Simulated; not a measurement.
# TiAl: what the fields show

Input

```
crystal:
  lattice:
    - [3.3642996919, 0.841074923, 0.841074923]
    - [0.841074923, 3.3642996919, 0.841074923]
    - [0.841074923, 0.841074923, 3.3642996919]
  atoms:
    - { symbol: Ti, position: [0.0, 0.0, 0.0] }
    - { symbol: Al, position: [0.5, 0.5, 0.5] }
basis:
  ecutwfc: 420
kpoints:
  mp_grid: { grid: [16, 16, 16] }
hamiltonian:
  xc: pbesol
scf:
  occupations: { method: gaussian, width: 0.15 }
output:
  forces: true
  stress: true
  eigenvalues: true
  write_density: true
  write_potential: true
  elf: true
  volumetric_format: npy
```

Launched as:

```sh
dft run input.yaml --threads 1 --pin off --max-ram 1228MiB --backend cpu --events-out ev --progress --plain --runs-dir out
```

Below, planes, directions and counts refer to the conventional cell (a = 5.05 Å, b = 5.05 Å, c = 5.05 Å, α = 90.00°, β = 90.00°, γ = 90.00°).

Space group Fm-3m; a cell that goes back to a database of computed crystals (as listed there, or changed since), not necessarily the ambient phase; computed pressure about 12 GPa in this cell; computed without spin polarisation.

The calculation used DFT PBEsol, scalar-relativistic, plane waves, PAW.

In a PAW calculation such maps are meaningful between the atoms, not at the nuclei.

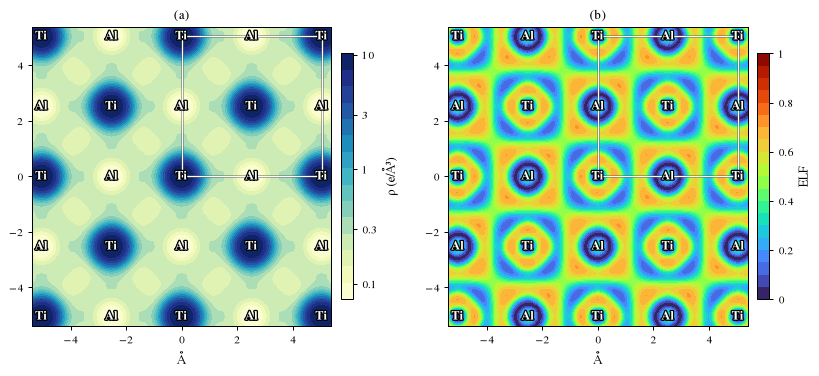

Figure 1. (a) valence charge density (pseudo); (b) electron localisation function on the (001) plane of the conventional cell.

**Describe what can be read from this map.**

The section cuts through Ti and Al sites. Ti–Al (2.52 Å): ρ at the midpoint is about 0.29 e/Å³; the ELF is about 0.40 at the midpoint. Between the atoms the lowest density in this plane is 0.17 e/Å³. The features right at Ti lie inside the PAW spheres, where the map follows smoothed inner orbitals and isn't to be read closely.

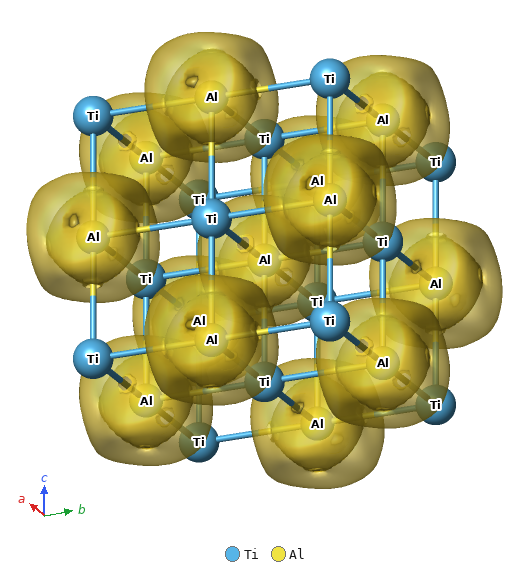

Figure 2. Isosurface of the ELF at 0.6 (yellow), seen at an oblique angle. Core shells and regions of very low density are left out. Sticks mark near contacts.

**Identify the bonds, lone pairs and shells in this picture.**

The ELF exceeds this value in four regions wrapped around Al (the valence shell of each), counted in one cell of 8 atoms. Regions shared between cells count once.

**Does the calculation give a band gap?**

It is gapless in this calculation (a metal or semimetal).

Cost: a run of the PBEsol single point behind this (2 atoms in its input) took 1.4 s of wall time on one thread of AMD EPYC 9R45 (Zen 5), with a peak memory of 0.38 GiB. The host was shared with other jobs. The program was a development build.
